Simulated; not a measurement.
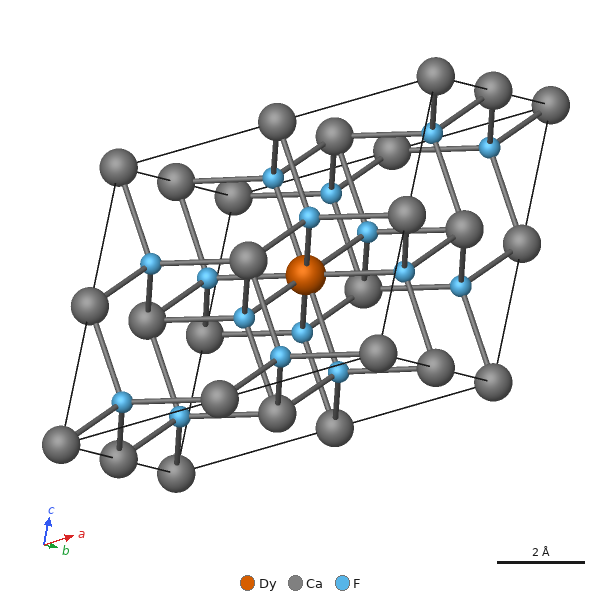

View from a general direction, drawn as a ball-and-stick model. One supercell is outlined, and atoms on its boundary appear in each equivalent place. The host is CaF2, in a cell of 24 sites, and the cell is neutral.

**How does this supercell depart from the perfect host?**

Dysprosium on a calcium site (a substitutional impurity). It is bonded to eight F in a cubic arrangement at about 2.4 Å.

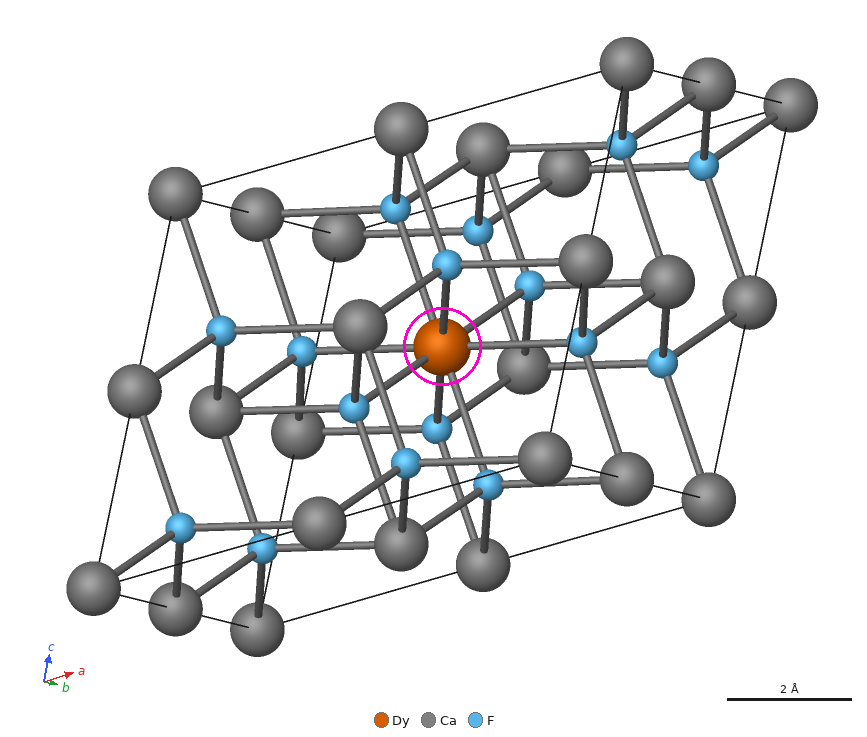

The same cell with a ring at the defect's site.

The atoms were relaxed in the host's cell with DFT PBE, scalar-relativistic, plane waves, PAW.

Cost: the PBE relaxation behind this (24 atoms in its input) took 17 s of wall time on 8 threads of Arm Neoverse V1, with a peak memory of 1.8 GiB. The machine was shared, and the program was a development build.
